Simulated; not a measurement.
System: Ta₂O₅.

Input file:

```
crystal:
  lattice:
    - [3.8378397851, 0.0, -0.0298977235]
    - [0.0, 3.8578531212, 0.0]
    - [-1.8681013016, 0.0, 6.5316575982]
  atoms:
    - { symbol: Ta, position: [0.6457168518, 0.0, 0.791434272] }
    - { symbol: Ta, position: [0.3542831482, 0.0, 0.208565728] }
    - { symbol: O, position: [0.6494921831, 0.5, 0.7989546499] }
    - { symbol: O, position: [0.3505078169, 0.5, 0.2010453501] }
    - { symbol: O, position: [0.1851070166, 0.0, 0.8702077364] }
    - { symbol: O, position: [0.8148929834, 0.0, 0.1297922636] }
    - { symbol: O, position: [0.5, 0.0, 0.5] }
kpoints:
  mp_grid: { grid: [8, 6, 8] }
  band_path:
    path:
      - [0.0, 0.0, 0.0]
      - [0.0, 0.0, 0.5]
      - [0.456646215, 0.0, 0.2716830572]
      - [0.543353785, 0.0, -0.2716695572]
      - [0.0, -0.5, 0.0]
      - [0.543353785, -0.5, -0.2716695572]
      - [0.456646215, -0.5, 0.2716830572]
      - [0.0, -0.5, 0.5]
      - [0.5, 0.0, 6.75e-06]
      - [-0.5, -0.5, 0.494792]
    npoints: 1
hamiltonian:
  xc: r2scan
scf:
  occupations: { method: fixed }
  n_extra_bands: 5
output:
  forces: true
  stress: true
  eigenvalues: true
  write_density: true
  write_potential: true
  elf: true
  volumetric_format: npy
```

Run with:

```sh
dft run input.yaml --threads 4 --pin off --max-ram 5529MiB --backend cpu --events-out ev --progress --plain --runs-dir out
```

Below, planes, directions and counts refer to the conventional cell (a = 3.84 Å, b = 13.03 Å, c = 3.86 Å, α = 90.00°, β = 90.00°, γ = 90.00°).

Space group Cmmm; a structure from a database of computed crystals, not necessarily the ambient phase; started from the database structure prototype, which need not be the ambient phase.

The calculation used DFT, r2SCAN, plane waves, PAW.

### What can the converged valence pseudo-density and electron localisation function tell about the bonding?

Ta–O (1.90 Å): ρ at the midpoint is about 1.1 e/Å³; the ELF peaks at about 0.80 in the valence shell of O, 0.6 Å from its nucleus, and drops to about 0.25 between the two atoms; no shared electron pair shows on this line.
Ta–O (1.99 Å): ρ at the midpoint is about 0.88 e/Å³; the ELF peaks at about 0.85 in the valence shell of O, 0.6 Å from its nucleus, and drops to about 0.20 between the two atoms; no localised pair shows between them.

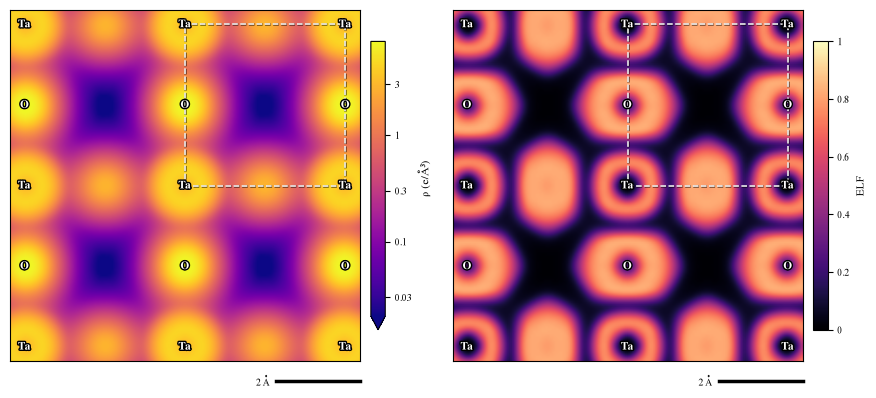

Computed valence pseudo-density and electron localisation function on the (010) plane of the conventional cell, in this order. Atoms just off the plane (O, 0.5 Å away) can leave unmarked features too.

In a PAW calculation such maps are meaningful between the atoms, not at the nuclei.

Time and hardware: the r2SCAN single point behind this (7 atoms in its input) took 27 s (wall time) on 4 threads of Arm Neoverse V1, with a peak memory of 0.84 GiB. The host was shared with other jobs. The program was a development build.
